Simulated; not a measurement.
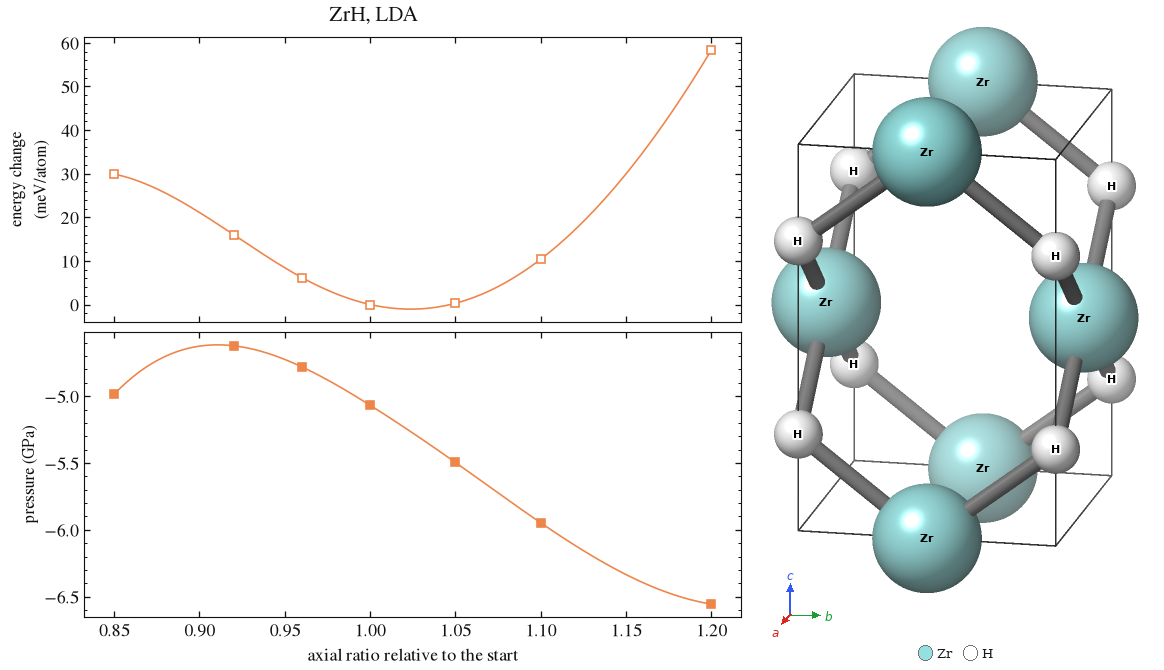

Computed with an electronic-structure code: deformation of a crystal at fixed volume, lengths along the axis scaled against those across it, fractional coordinates fixed, by plane-wave density functional theory with PAW datasets, free energies less that of the undisturbed cell, pressure positive in compression; scalar-relativistic. Level: LDA, no spin polarisation.

| setting | value |
| --- | --- |
| wave cutoff | 420 eV |
| k mesh | 16×16×12 |
| occupations | Gaussian |
| smearing width | 0.15 eV |
| k shift | (0, 0, 0) (mesh steps) |
| start | as given |
| path | tetragonal |
| axis direction | (0, 0, 1) (Cartesian unit vector) |

The given structure:
```yaml
crystal:
  lattice:
    - [3.24279, 0.00000, 0.00000]
    - [0.00000, 3.24279, 0.00000]
    - [0.00000, 0.00000, 4.94800]
  atoms:
    - { symbol: Zr, position: [0.00000, 0.50000, 0.00000] }
    - { symbol: Zr, position: [0.50000, 0.00000, 0.50000] }
    - { symbol: H, position: [0.00000, 0.00000, 0.75000] }
    - { symbol: H, position: [0.00000, 0.00000, 0.25000] }
```

**Figure.** Energy change and pressure against relative axial ratio for ZrH, space group P4_2/mmc (No. 131). The cell is drawn beside the plot.

The energy change is 29.91 meV/atom at relative axial ratio 0.85 and 58.39 meV/atom at 1.20; the lowest computed point is at relative axial ratio 1.00 (0.00 meV/atom), and no other minimum shows. The pressure goes from −4.986 GPa at relative axial ratio 0.85 to −6.556 GPa at 1.20, not monotonically, with a high of −4.623 GPa at 0.92.

Note: reference crystal is not relaxed; the atomic fractions, and in a volume scan the shape, are frozen while scaling, which makes layered, chain and framework solids too stiff.

Cost: 7 of the runs behind this (LDA single point; inputs of 4 atoms) needed 16 to 18 s of wall time each (median 16 s), on one thread (processor not recorded). The program was a development build.
